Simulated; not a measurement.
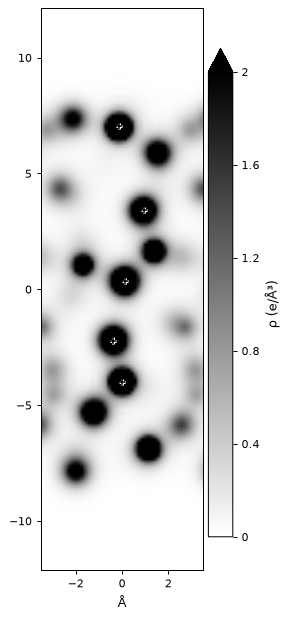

The valence charge density (pseudo) on a plane through atoms (crosses mark nuclei in the plane).

These are results of an electronic-structure code, DFT PBEsol, scalar-relativistic, plane waves, PAW, not measurements.

Candidates:
A. HfTe$_{2}$, a = 3.88 Å, b = 3.88 Å, c = 6.61 Å, α = 90.00°, β = 90.00°, γ = 120.00°. Space group P-3m1; a structure from a database of computed crystals, not necessarily the ambient phase.
B. Ga$_{2}$O$_{3}$ (slab), a = 3.05 Å, b = 6.33 Å, c = 30.70 Å, α = 90.00°, β = 90.00°, γ = 103.94°. 
C. FeSi$_{2}$, a = 2.68 Å, b = 2.68 Å, c = 5.10 Å, α = 90.00°, β = 90.00°, γ = 90.00°. Space group P4/mmm; computed without spin polarisation.

Which candidate gave the map?

Candidate B: Ga$_{2}$O$_{3}$ on the (100) plane of the calculation cell, a cut from vacuum to vacuum, which holds Ga and O. Ga–O (1.84 Å): ρ is about 0.83 e/Å³ halfway.

Timing: 3 timed runs behind this (inputs of 3 to 30 atoms) took 38 s to 5.8 min of wall time each, on 1 to 4 threads of AMD EPYC 9R45 (Zen 5) or Intel Xeon Platinum 8488C (Sapphire Rapids). The hosts were shared, and the program was a development build.
